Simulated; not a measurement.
Si53H2 (cell with a defect)

Si53H2 (cell with a defect), 55 atoms, a = 11.60 Å, b = 11.60 Å, c = 11.60 Å, α = 60.00°, β = 60.00°, γ = 60.00°.

Spin-polarised.

Method: DFT PBE, scalar-relativistic, plane waves, PAW.

What can the converged valence pseudo-density and electron localisation function tell about the bonding?

Answer. Si–H (1.49 Å): the density is about 0.72 e/Å³ at the midpoint; the ELF climbs to about 1 towards the hydrogen, as it does in any bond to H (a covalent bond by its length).
Si–Si (2.36 Å): the density is about 0.57 e/Å³ at the midpoint; the ELF peaks at about 0.95 between the atoms.

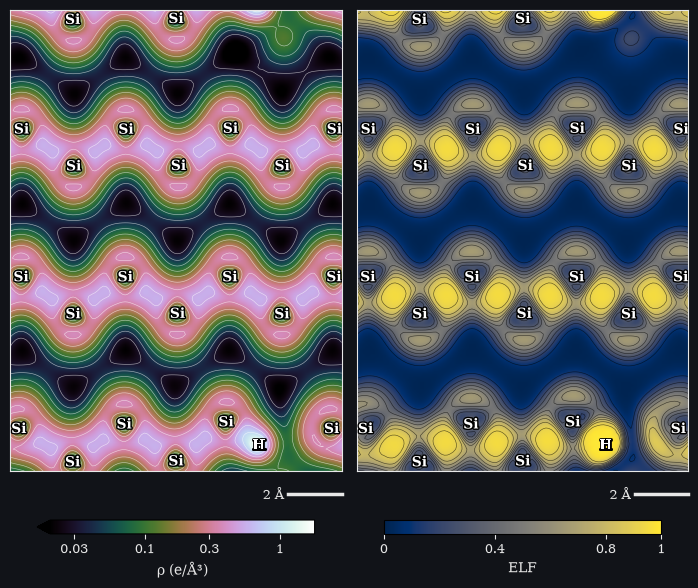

Computed valence pseudo-density and electron localisation function on the (101̄) plane of the calculation cell, in this order. 

The density is the valence pseudo-density of a PAW calculation; it isn't the true density close to the nuclei.

Timing: the PBE relaxation behind this (55 atoms in its input) took 6.4 min on 8 threads of Arm Neoverse V2, with a peak memory of 8.2 GiB. The host was shared, so the time is rough. The program was a development build.
